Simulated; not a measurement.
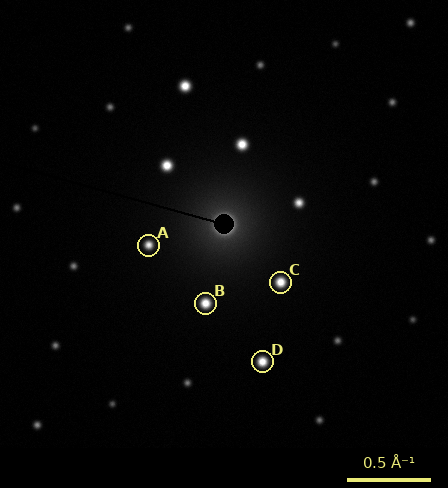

Kinematic zone-axis pattern, calculated for 200 keV electrons with B = 0.3 Å². The zone axis points towards the electron source and the pattern is seen from the source side.

C, space group P6_3/mmc (No. 194), a = 2.456 Å, c = 7.011 Å (hexagonal axes). Structure: the geometry relaxed with DFT, r2SCAN, plane waves (500 eV) with PAW, scalar-relativistic.

| atom | site | symmetry | x | y | z |
| --- | --- | --- | --- | --- | --- |
| C | 2b | -6m2 | 0.0000 | 0.0000 | 0.2500 |
| C | 2c | -6m2 | 0.3333 | 0.6667 | 0.2500 |

Spot A is indexed 0 -1 0 and spot B 1 -1 -1.

Index the other marked spots.

Answer. C = −A + B = 1 0 -1 (d = 2.035 Å). D = −A + 2B = 2 -1 -2 (d = 1.159 Å).

Find the zone axis.

Answer. The cross product of A and B is parallel to [101]; every spot obeys hu + kv + lw = 0.

What are the spacings of A and B and the angle between them?

Answer. d(A) = 2.127 Å, d(B) = 2.035 Å, and the angle is 61.4°.

Cost: the r2SCAN relaxation behind this (4 atoms in its input) needed 20 s of wall time on one thread (processor not recorded). The program was a development build.
